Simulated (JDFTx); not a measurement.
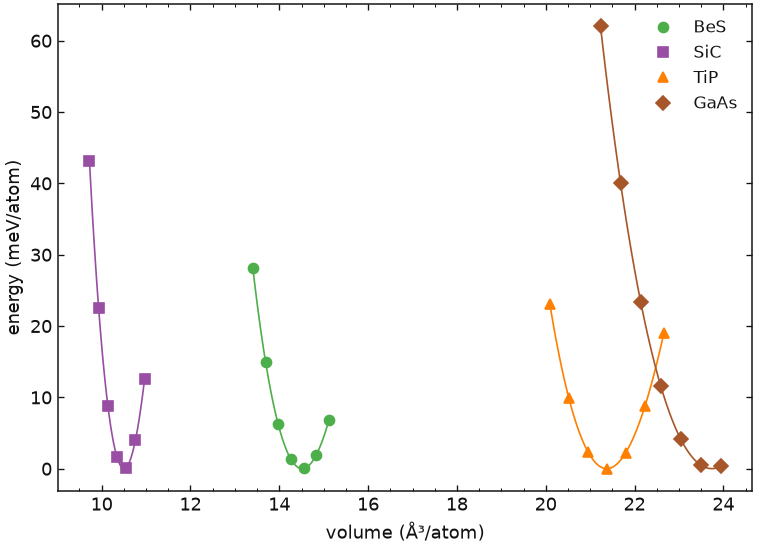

Method: plane-wave DFT, no spin polarisation; energies at scaled volumes of the given cell, shape and fractions fixed, counted from the fit's minimum, third-order Birch-Murnaghan fit (JDFTx 1.7.0 (patched build)). Level: PBE.

```tsv
setting	value
occupations	Fermi–Dirac
smearing width	0.05 eV
potentials	PseudoDojo SR PBE 0.5 standard
```

Energy against volume, with one curve for each compound, for BeS, GaAs, SiC and TiP (all in space group F-43m (No. 216)).

Settings that differ: BeS: density cutoff 4790 eV, wave cutoff 1200 eV, k mesh 9×9×9; SiC: density cutoff 4460 eV, wave cutoff 1120 eV, k mesh 10×10×10; TiP: density cutoff 9140 eV, wave cutoff 1140 eV, k mesh 8×8×8; GaAs: density cutoff 4570 eV, wave cutoff 1140 eV, k mesh 8×8×8.

The fitted equilibrium volumes, smallest first, are SiC 10.503, BeS 14.516, TiP 21.375, GaAs 23.740 Å³/atom. The fitted bulk moduli, smallest first, are GaAs 60.6, TiP 86.8, BeS 93.2, SiC 211.6 GPa.

Keep in mind: empty levels loose (BeS, SiC, GaAs); forces may be off by hundredths of eV/Å (BeS, SiC, GaAs).
